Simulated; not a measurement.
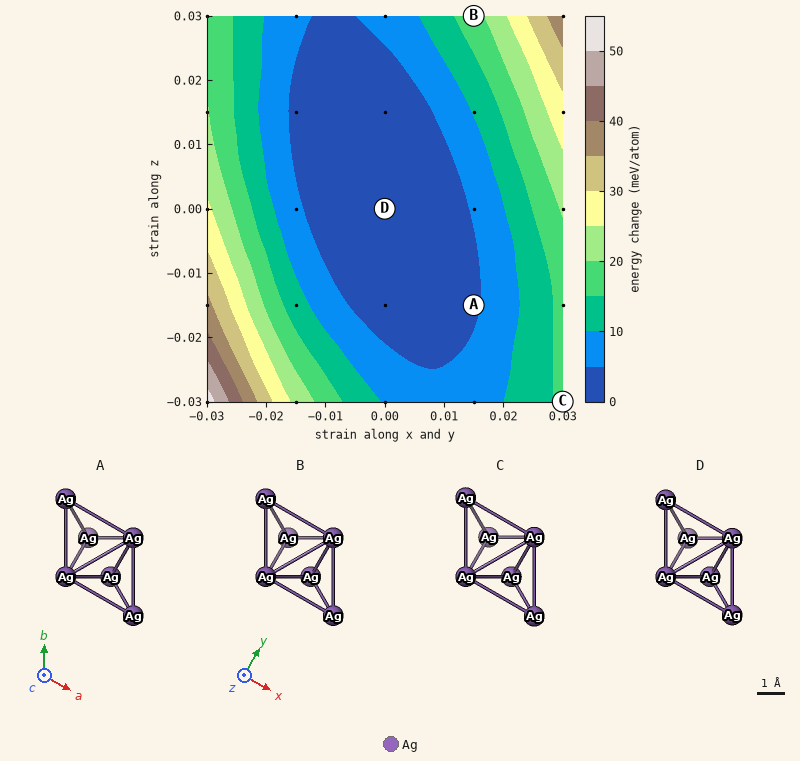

A crystal of Ag (P6_3/mmc): the cell is strained equally along x and y and separately along z, with the atoms kept at their fractional coordinates. x, y and z are the Cartesian axes of the input. The map is interpolated between the computed points (dots). The lettered frames are marked on it. A ball-and-stick model of the cell of the calculation, repeated 1 × 1 × 1 with one cell outlined, seen along the c axis.

Theory: DFT r2SCAN, scalar-relativistic, plane waves, PAW. (plane-wave cutoff 500 eV; k-point mesh 18 × 18 × 6; occupations gaussian; smearing width 0.15 eV; no spin polarisation). Energies (free energies at the smearing named) are counted from the relaxed crystal.

### Describe the energy landscape.

In pairs of (strain along x and y; strain along z): the lowest computed point lies at (0.000, 0.000) (0.0 meV/atom), the highest at (−0.030, −0.030) (52.4 meV/atom). The valley is tilted: raising the in-plane strain is made harder by raising the strain along z (cross term 0.51 of the geometric mean of the two curvatures). Over the ranges scanned the energy rises more along the first axis, the in-plane strain. The pressure runs from −7.0 GPa at (0.030, 0.030) to 12.2 GPa at (−0.030, −0.030). The frames lie at A (0.015, −0.015): 4.4 meV/atom, B (0.015, 0.030): 18.1 meV/atom, C (0.030, −0.030): 15.9 meV/atom, D (0.000, 0.000): 0.0 meV/atom.

Run times: 25 of the runs behind this (r2SCAN single point; inputs of 4 atoms) took 7.4 to 18 s of wall time each (median 11 s), on 2 threads of virtual AMD Turin (Zen 5). Launch command: `dft run input.yaml --threads 2 --pin off --max-ram 5120MiB --backend cpu --events-out ev --progress --plain --runs-dir out`. The hosts were shared, and the program was a development build.
